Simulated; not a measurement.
# CsPbI$_{2}$Br: what the fields show

Input file:

```
crystal:
  lattice:
    - [6.3905788231, 0.0, 0.0]
    - [0.0, 6.3905788231, 0.0]
    - [0.0, 0.0, 5.9242421599]
  atoms:
    - { symbol: Cs, position: [0.5, 0.5, 0.5] }
    - { symbol: Pb, position: [0.0, 0.0, 0.0] }
    - { symbol: I, position: [0.0, 0.5, 0.0] }
    - { symbol: I, position: [0.5, 0.0, 0.0] }
    - { symbol: Br, position: [0.0, 0.0, 0.5] }
kpoints:
  mp_grid: { grid: [4, 4, 4] }
  band_path:
    path:
      - [0.0, 0.0, 0.0]
      - [0.0, 0.5, 0.0]
      - [0.5, 0.5, 0.0]
      - [0.0, 0.0, 0.5]
      - [0.0, 0.5, 0.5]
      - [0.5, 0.5, 0.5]
    npoints: 1
hamiltonian:
  xc: pbe
scf:
  occupations: { method: fermi_dirac, width: 0.02 }
  n_extra_bands: 5
output:
  forces: true
  stress: true
  eigenvalues: true
  write_density: true
  write_potential: true
  elf: true
  volumetric_format: npy
```

Command:

```sh
dft run input.yaml --threads 4 --pin off --max-ram 4608MiB --backend cpu --events-out ev --progress --plain --runs-dir out
```

Below, planes, directions and counts refer to the conventional cell (a = 6.39 Å, b = 6.39 Å, c = 5.92 Å, α = 90.00°, β = 90.00°, γ = 90.00°).

Space group P4/mmm; a cell that goes back to a database of computed crystals (as listed there, or changed since), not necessarily the ambient phase; started from the database structure prototype, which need not be the ambient phase; changed on purpose from its base cell (biaxial xy strain +0.4%).

Theory: DFT, PBE, plane waves, PAW.

In a PAW calculation such maps are meaningful between the atoms, not at the nuclei.

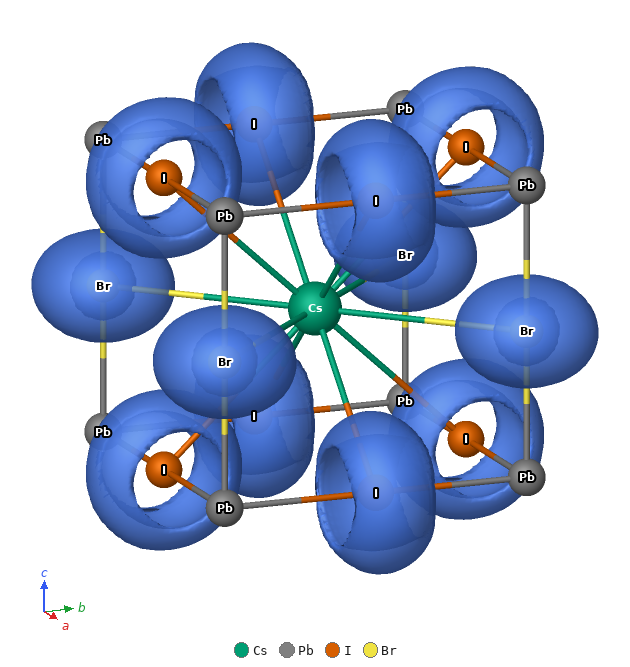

Figure 1. Isosurface of the ELF at 0.75 (blue), seen slightly off an axis. Only the valence region is drawn (cores and ρ < 0.01 e/Å³ removed). Sticks mark near contacts.

### Identify the bonds, lone pairs and shells in this picture.

The surface consists of one region wrapped around Br (its valence shell) and two regions wrapped around I (the valence shell of each), counted in one cell of 5 atoms. Any copies at cell faces, edges or corners count once. Profiles from the grid: Pb–Br (2.96 Å): the ELF is about 0.25 at the midpoint. Pb–I (3.20 Å): the ELF peaks at about 0.70 in the valence shell of I, 1.2 Å from its nucleus, and drops to about 0.25 between the two atoms.

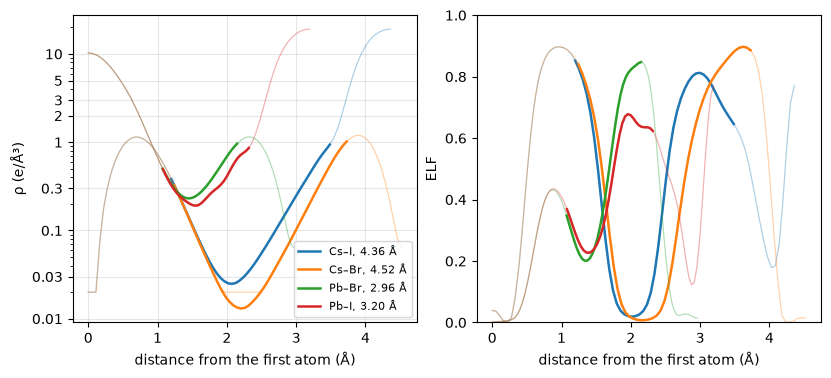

Figure 2. Valence electron density and ELF along straight lines between neighbouring atoms. Thin, pale parts lie inside the atomic spheres.

### What can be read from the curves?

Cs–I (4.36 Å): the density is about 0.03 e/Å³ at the midpoint; the ELF peaks at about 0.80 in the valence shell of I, 1.4 Å from its nucleus, and drops to about 0 between the two atoms (an ionic contact with no shared pair).
Cs–Br (4.52 Å): ρ at the midpoint is about 0.01 e/Å³; the ELF is about 0 at the midpoint: an ionic contact with no shared pair.
Pb–Br (2.96 Å): ρ is about 0.23 e/Å³ halfway; the ELF is about 0.25 at the midpoint.
Pb–I (3.20 Å): the density is about 0.2 e/Å³ at the midpoint; the ELF peaks at about 0.70 in the valence shell of I, 1.2 Å from its nucleus, and drops to about 0.25 between the two atoms.

### Metal or insulator at this level of theory?

It is gapped, with a Kohn–Sham gap of 1.4 eV at the computed k-points, an upper bound to the gap of this method.

Timing: the PBE single point behind this (5 atoms in its input) took 4 s of wall time on 4 threads of Arm Neoverse V1, with a peak memory of 0.67 GiB. The host was shared, so the time is rough. The program was a development build.
